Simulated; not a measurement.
# Calculations on ScIn$_{3}$

**1. Relaxation**

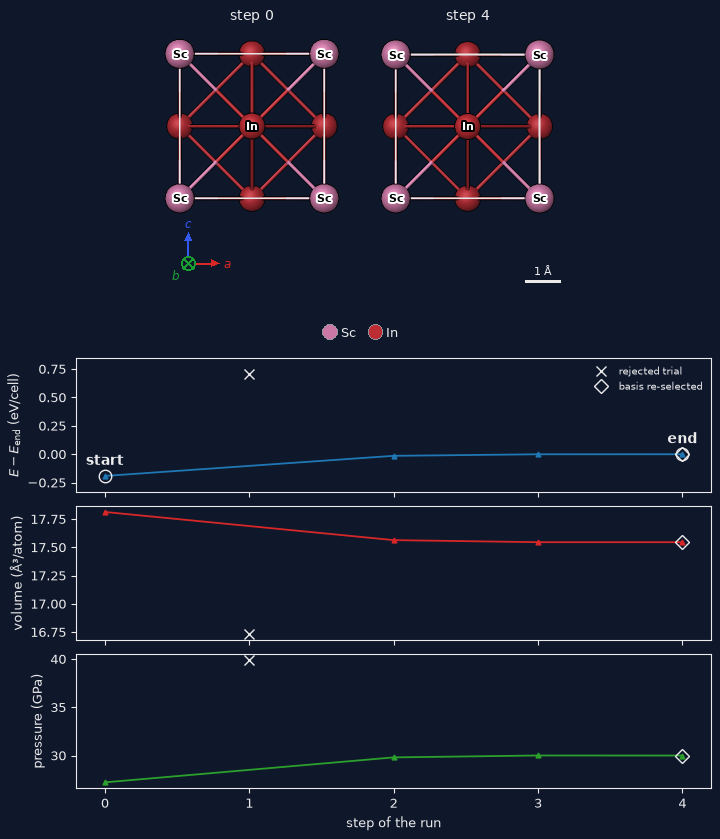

First and last geometry of a relaxation of solid ScIn$_{3}$ (set up in Pm-3m), with the history of the run. Style: ball-and-stick. Shown: the cell of the calculation, along the b axis.

Case: relaxed at 30 GPa.

All numbers below come from DFT r2SCAN, scalar-relativistic, plane waves, PAW. (plane-wave cutoff 500 eV; k-point mesh 10 × 10 × 10; occupations gaussian; smearing width 0.1 eV; target pressure 30 GPa; no spin polarisation; cell and atoms relaxed; force threshold 0.008 eV/Å; at most 50 steps)

Read the history and describe the run.

Answer. It converged. The energy rises by 0.191 eV per cell of the calculation in 2 accepted moves (4 points after the start). With the target pressure of 30 GPa, the enthalpy E + pV changes by −9.4 meV per cell of the calculation. All forces vanish by symmetry, so only the cell relaxes. Pressure: 27.22 GPa at the start and 30.00 GPa at the end. The line search rejected the trial step at point 1 of the run, counted from 0. At 1 point the geometry stayed and the basis and grid were re-selected for the new cell (energy shift of 0.3 meV per cell of the calculation at most each time). The atoms keep their places relative to the cell (all moves are under 0.005 Å). Cell: a = b = c 4.146 → 4.125 Å (−0.5 %). Volume −1.5 %. Some distances before and after: In–Sc 2.931 → 2.917 Å, In–In 2.931 → 2.917 Å. The space group stays Pm-3m (No. 221). Cost: 80 s on 1 thread of Arm Neoverse V1 (shared host), peak memory 0.55 GiB.

**2. Relaxation**

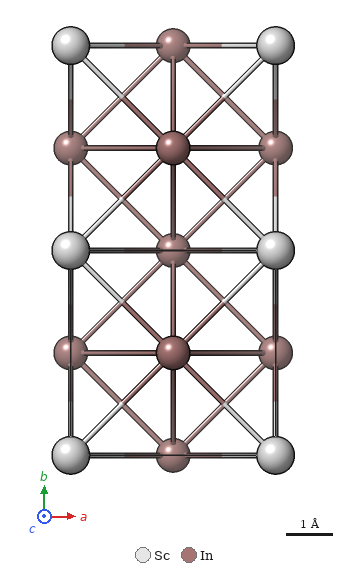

Crystalline ScIn$_{3}$ (set up in Pm-3m), before the relaxation. Style: ball-and-stick. Shown: the cell of the calculation, repeated 1 × 2 × 1 with one cell outlined, along the c axis.

Case: relaxed at -3 GPa.

Level of theory: DFT r2SCAN, scalar-relativistic, plane waves, PAW.

Input
```yaml
crystal:
  lattice:
    - [4.5347538099, 0.0, 0.0]
    - [0.0, 4.5347538099, 0.0]
    - [0.0, 0.0, 4.5347538099]
  atoms:
    - { symbol: Sc, position: [0.0, 0.0, 0.0] }
    - { symbol: In, position: [0.0, 0.5, 0.5] }
    - { symbol: In, position: [0.5, 0.0, 0.5] }
    - { symbol: In, position: [0.5, 0.5, 0.0] }
basis:
  ecutwfc: 500
kpoints:
  mp_grid: { grid: [10, 10, 10] }
hamiltonian:
  xc: r2scan
scf:
  occupations: { method: gaussian, width: 0.1 }
output:
  forces: true
  stress: true
  eigenvalues: true
relax:
  adjacent_minimum: "off"
  f_tol: 0.008
  max_steps: 50
  cell: { stress_tol: 0.08, p_target: -3.0 }
```

Command:
```bash
dft run input.yaml --threads 1 --pin off --max-ram 2560MiB --backend cpu --events-out ev --progress --plain --runs-dir out
```

What does the optimiser find from here?

Answer. The atoms keep their places relative to the cell (all moves are under 0.005 Å). The drawn cell changes as follows: a = b = c 4.535 → 4.571 Å (+0.8 %); the volume changes by +2.4 %. Among the contacts that change: Sc1–In2 3.207 → 3.232 Å, In2–In3 3.207 → 3.232 Å. The space group stays Pm-3m (No. 221). The energy rises by 8.3 meV per atom in 2 accepted moves (3 points after the start). With the target pressure of -3 GPa, the enthalpy E + pV changes by −2.1 meV per atom. All forces vanish by symmetry, so only the cell relaxes. The pressure goes from −1.74 to −3.01 GPa. At 1 point the geometry stayed and the basis and grid were re-selected for the new cell (energy shift of 0.1 meV per atom at most each time). The run took 98 s on 1 thread of Arm Neoverse V1 (shared host), peak memory 0.64 GiB.

History of the run:

| step | E − E(0), meV/atom | pressure, GPa | volume, Å³/atom | note |
| --- | --- | --- | --- | --- |
| 0 | 0.00 | -1.74 | 23.313 |  |
| 1 | 11.75 | -3.36 | 24.034 |  |
| 2 | 8.43 | -3.02 | 23.869 |  |
| 3 | 8.31 | -3.01 | 23.869 | same geometry, new basis |

**3. Series**

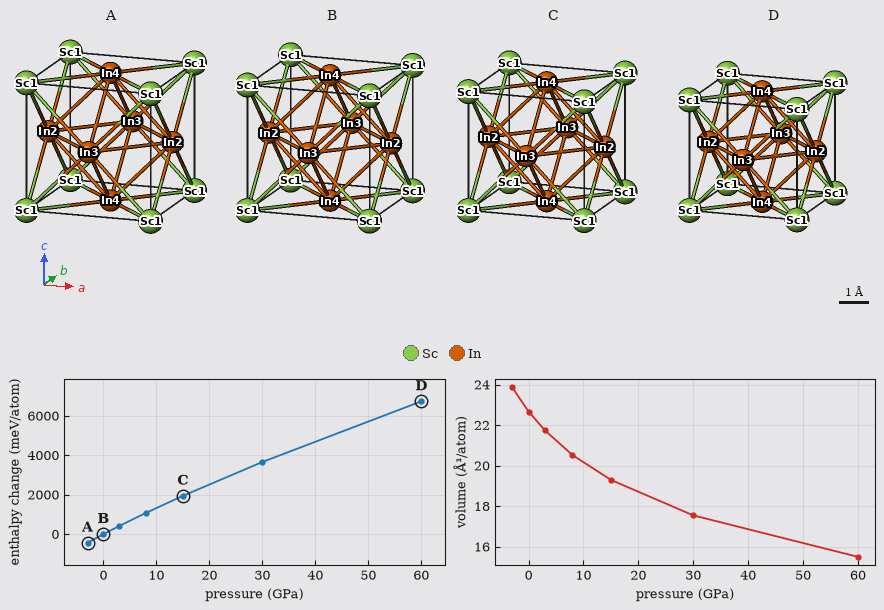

Members of a series of calculations on crystalline ScIn3 (set up in Pm-3m), marked on the first curve. A ball-and-stick model of the cell of the calculation, seen slightly off an axis.

Computed with DFT r2SCAN, scalar-relativistic, plane waves, PAW. (plane-wave cutoff 500 eV; k-point mesh 10 × 10 × 10; occupations gaussian; smearing width 0.1 eV; no spin polarisation)

Describe the series.

The structure is relaxed at several pressures. A (pressure −3.0 GPa): enthalpy change −435 meV/atom, volume 23.87 Å³ per atom. B (pressure 0.0 GPa): enthalpy change 0.0 meV/atom, volume 22.67 Å³ per atom. C (pressure 15.0 GPa): enthalpy change 1942 meV/atom, volume 19.30 Å³ per atom. D (pressure 60.0 GPa): enthalpy change 6734 meV/atom, volume 15.50 Å³ per atom. The rest compares A with D. Cell: a = b = c 4.571 → 3.958 Å (−13.4 %). Volume −35.1 %. Near-neighbour distances before and after: In–Sc 3.232 → 2.799 Å, In–In 3.232 → 2.799 Å.
